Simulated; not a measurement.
Run report: GaAs, band-structure calculation

System: GaAs (R3m, 2 atoms in the cell).
Method: DFT, LDA, all-electron LAPW, scalar-relativistic, no spin polarisation.

The structure derives from an entry of the Crystallography Open Database. It belongs to a series of runs on one base structure; here: equal xy, yz and zx shear strains of +3 %. Figures and captions count atoms from 1; the log counts them from 0 in places.

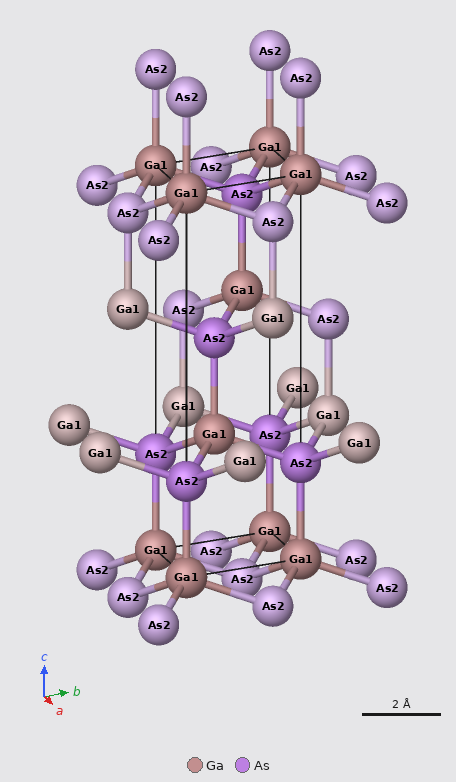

Fig. 1: The structure as given in the input (ball-and-stick view of the cell 3 times as large as that of the calculation, set on its symmetry axes, seen slightly off an axis; neighbours outside the cell are drawn fainter; atoms are numbered from 1 in the order of the input). Near neighbours in the crystal (not all of them lie inside the picture): Ga has 4 As at 2.42 to 2.52 Å; As has 4 Ga at 2.42 to 2.52 Å.

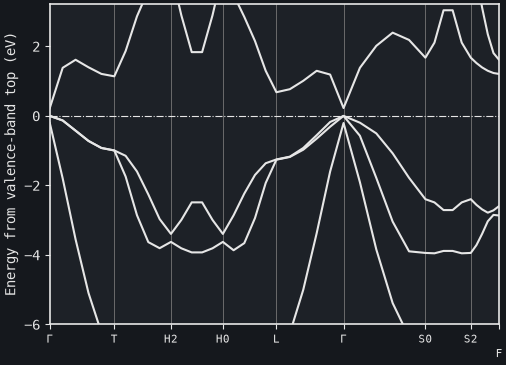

Fig. 2: Band structure along Γ–T–H2–H0–L–Γ–S0–S2–F, with energies from the valence-band top. There is a gap of 0.23 eV on this path, direct, at Γ.

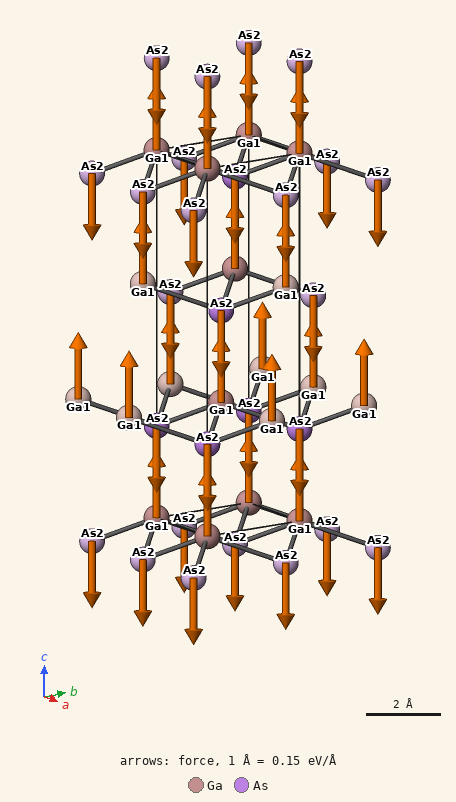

Fig. 3: Forces on the atoms as orange arrows (ball-and-stick view of the cell 3 times as large as that of the calculation, set on its symmetry axes, seen slightly off an axis; neighbours outside the cell are drawn fainter; atoms are numbered from 1 in the order of the input). The largest act on As2 (0.28 eV/Å); Ga1 (0.28 eV/Å). The geometry is not a stationary point of this energy.

The input and output of the run follow.

### Input file
```yaml
crystal:
  lattice:
    - [0.0848055, 2.86925275, 2.86925275]
    - [2.86925275, 0.0848055, 2.86925275]
    - [2.86925275, 2.86925275, 0.0848055]
  atoms:
    - { symbol: Ga, position: [0.0, 0.0, 0.0] }
    - { symbol: As, position: [0.75, 0.75, 0.75] }
kpoints:
  mp_grid: { grid: [11, 11, 11] }
  band_path:
    path:
      - [0.0, 0.0, 0.0]
      - [-0.5, -0.5, -0.5]
      - [-0.5, -0.2428775097, -0.7571224903]
      - [-0.2428775097, 0.2428775097, -0.5]
      - [0.0, 0.0, -0.5]
      - [0.0, 0.0, 0.0]
      - [0.0, 0.3714387548, -0.3714387548]
      - [-0.3714387548, 0.0, -0.6285612452]
      - [-0.5, 0.0, -0.5]
    npoints: 5
scf:
  occupations: { method: fermi_dirac, width: 0.05 }
hamiltonian:
  xc: lda
  pseudopotentials: { kind: all_electron, lapw: { basis_error: 0.0005 } }
output:
  forces: true
  stress: true
  eigenvalues: true
```

Run as:
```bash
dft run input.yaml --threads 1 --pin off --max-ram 3072MiB --backend cpu --events-out ev --progress --plain --runs-dir out
```

### Output
```
LAPW: plane waves up to 9.592 Å⁻¹, error target 5.0e-4 eV per atom; small_component_spin mean_spin; Ga in spheres of 1.220 Å, 21 of its electrons in bands, Dirac shells []; As in spheres of 1.204 Å, 23 of its electrons in bands, Dirac shells [] (how accurate: hamiltonian.pseudopotentials.lapw.basis_error, Limitations)
Engine: dft, x86_64-unknown-linux-gnu
Pseudopotentials: kind: all_electron
Pseudopotential: Ga, LAPW, valence charge 21, lapw/all_electron/scalar/gaussian/Ga, Koelling and Harmon's equation, gaussian nucleus
Pseudopotential: As, LAPW, valence charge 23, lapw/all_electron/scalar/gaussian/As, Koelling and Harmon's equation, gaussian nucleus
Functional definition: SPW92
  exchange = slater_x
  correlation = pw_c
Crystal: 2 atoms, lattice volume = 45.149 Å³
Basis set: ecut = 350.52904360752405 eV, 677 PW (Γ), exchange–correlation at level 2
Bands: 27, of which v1, the nominal top of the filled ones, is band 22 counted from 1 (21 counted from 0)
Symmetry: 6 space group operations
Space group: R3m (ITA 160), of the structure as read, at distance tolerance 3.6e-5 Å
k-points: 146 of 1331 (time reversal used)
Non-local potential: Ga, projectors of the file, none
Non-local potential: As, projectors of the file, none
Initial density: superposition of atomic densities (chi_scale 0.1, normalization cell, long waves kept (reshape's long-wave potential 0.00 eV rms))
Initial wavefunctions: plane waves of lowest kinetic energy (no species holds an atomic orbital)
Functional: x = slater, c = lda
iter 1 solved again at ethr=1.26e-3 eV; its pass at ethr=1.00e-1 eV (dr2=5.56e-1 eV) is discarded
SCF iter   1: F=—  HF=-114266.327106 eV  |F-HF|=—  |Δ(HF+E_count)|=         —  Δρ=3.04e-2  dr2=5.58e-1  ethr=1.26e-3  ⟨swp⟩=2.0  Hψ=24231  notcnv=0
preconditioner: auto → none  [insulator: Δε(μ)=0.514 eV  Ē_g=15.949 eV  σ=0.050 eV  W_gap=0.99  n_scr=14 (ndim 8)  ℏωp=23.4 eV  f_vac=0.116  D(μ)=0.00/eV (n_scr^D=0)  ε∞_Penn≈3.2]
SCF iter   2: F=—  HF=-114266.141410 eV  |F-HF|=—  |Δ(HF+E_count)|=   1.86e-1  Δρ=1.16e-2  dr2=5.67e-2  ethr=1.26e-3  ⟨swp⟩=2.3  Hψ=11751  notcnv=0
SCF iter   3: F=—  HF=-114266.117268 eV  |F-HF|=—  |Δ(HF+E_count)|=   2.41e-2  Δρ=5.06e-3  dr2=1.04e-2  ethr=1.29e-4  ⟨swp⟩=2.0  Hψ=11680  notcnv=0
iter 4 solved again at ethr=7.05e-7 eV; its pass at ethr=2.37e-5 eV (dr2=3.10e-4 eV) is discarded
SCF iter   4: F=—  HF=-114266.110331 eV  |F-HF|=—  |Δ(HF+E_count)|=         —  Δρ=9.95e-4  dr2=3.09e-4  ethr=7.05e-7  ⟨swp⟩=2.0  Hψ=19005  notcnv=0
the basis was enlarged: its passes take 113.2 KiB over the memory plan, 1 of 1 planned eigensolver slots
SCF iter   5: F=—  HF=-114266.110091 eV  |F-HF|=—  |Δ(HF+E_count)|=   2.40e-4  Δρ=1.86e-4  dr2=9.16e-6  ethr=7.01e-7  ⟨swp⟩=2.0  Hψ=10951  notcnv=0
SCF iter   6: F=—  HF=-114266.110087 eV  |F-HF|=—  |Δ(HF+E_count)|=   4.01e-6  Δρ=5.07e-5  dr2=8.35e-7  ethr=2.08e-8  ⟨swp⟩=3.0  Hψ=11234  notcnv=0
SCF iter   7: F=-114266.110086 eV  HF=-114266.110086 eV  |F-HF|=2.11e-9  |Δ(HF+E_count)|=   5.78e-7  Δρ=7.72e-6  dr2=1.86e-8  ethr=1.90e-9  ⟨swp⟩=2.2  Hψ=10981  notcnv=0
SCF 1 converged in 7 iterations: F = -114266.110086 eV  dr2 = 1.86e-8
NSCF: frozen V_eff on 41 k-points
SCF converged after 7 iterations
Free energy (F): -114266.110086 eV
Harris-Foulkes:  -114266.110086 eV  (|F-HF|=2.11e-9)
Internal energy: -114266.109990 eV  (E = F + TS)
E sigma→0 (E₀):  -114266.110038 eV
Entropy (-TS):   -0.000096 eV (-0.048 meV/atom)
Fermi energy:    9.252672 eV
--- Per-component energies (eV) ---
  E_band       = -2128.683845
  E_kinetic    = 116630.804614
  E_xc         = -4180.961975
  E_electrostatic = -226715.952629  (all electrons and nuclei)
  E_smearing   = -0.000096  (= −TS)
  E_closure    = 0.000000  (closes the sum)
  E_atoms      = -114256.505973  (free atoms, spherical and without spin; not in F)
  Σ components = -114266.110086   (vs F -114266.110086, Δ=0.00e0)
  Basis errors (estimates in eV, not in F): energy 2.2e-4 per atom: plane waves 2.0e-4 (1.2e-4 summed), levels above the bands 3.5e-76, relativity 4.0e-9, radial functions 2.0e-5, core shells 1.6e-10; eigenvalues (radial functions only) 3.3e-7; not estimated: angular momenta, meshes, grids; target (lapw.basis_error) 5.0e-4; muffin-tin radii Ga 1.220 Å, As 1.204 Å
--- Forces (eV/Å), atoms counted from 1 ---
  atom   1  Ga    -0.16013176    -0.16013176    -0.16013176
  atom   2  As     0.16013445     0.16013445     0.16013445
  max |Σ_I F_I| component: 2.68e-6 eV/Å
--- Stress (GPa, compression-positive) ---
       -1.565265      -2.050856      -2.050856
       -2.050856      -1.565265      -2.050856
       -2.050856      -2.050856      -1.565265
  P = ⅓ Tr σ = -1.5653 GPa (-15.653 kbar)
--- Band table (eV; the first three rows and the last of 146) ---
  k-point 0: bands = ["-174.7358", "-133.7073", "-118.6566", "-118.6493", "-118.6493", "-84.9354", "-84.9264", "-84.9264", "-26.2193", "-26.2184", "-26.2184", "-26.2078", "-26.2078", "-5.8330", "-5.8330", "-5.8274", "-5.7517", "-5.7517", "-3.7388", "8.9023", "9.1073", "9.1073", "9.3333", "12.4125", "12.9570", "12.9570", "16.4396"]
  k-point 1: bands = ["-174.7358", "-133.7073", "-118.6566", "-118.6493", "-118.6493", "-84.9354", "-84.9264", "-84.9264", "-26.2192", "-26.2184", "-26.2183", "-26.2078", "-26.2077", "-5.8417", "-5.8308", "-5.8243", "-5.7521", "-5.7517", "-3.6387", "7.6654", "8.8216", "8.9591", "10.2397", "12.6912", "13.0448", "13.1672", "17.0345"]
  k-point 2: bands = ["-174.7358", "-133.7073", "-118.6566", "-118.6493", "-118.6493", "-84.9354", "-84.9264", "-84.9264", "-26.2190", "-26.2184", "-26.2182", "-26.2078", "-26.2076", "-5.8618", "-5.8253", "-5.8187", "-5.7526", "-5.7514", "-3.3483", "6.0504", "8.5174", "8.6252", "10.4365", "13.0718", "13.6006", "13.9481", "17.7349"]
  k-point 145: bands = ["-174.7358", "-133.7073", "-118.6566", "-118.6493", "-118.6493", "-84.9354", "-84.9264", "-84.9264", "-26.2190", "-26.2176", "-26.2175", "-26.2078", "-26.2077", "-5.9001", "-5.8138", "-5.8137", "-5.7509", "-5.7496", "-2.1256", "2.4869", "7.3174", "7.9839", "10.9847", "13.6225", "14.1221", "16.9937", "18.8641"]
```

### Results in brief

```json
{"quantity": "outcome", "value": "converged"}
{"quantity": "space group (tolerance 0.01 Å)", "value": "R3m (160)"}
{"quantity": "electrons in bands", "value": "44"}
{"quantity": "free energy", "value": "−114266.1101 eV"}
{"quantity": "Fermi energy", "value": "9.253 eV"}
{"quantity": "pressure", "value": "−1.57 GPa"}
{"quantity": "electronic character", "value": "gap of 0.23 eV"}
{"quantity": "largest force (length of the vector)", "value": "0.277 eV/Å"}
{"quantity": "hardware", "value": "1 thread of Intel Xeon (Granite Rapids), 64 GiB of memory available, shared host"}
{"quantity": "wall time", "value": "44 s"}
{"quantity": "peak memory", "value": "0.68 GiB"}
```
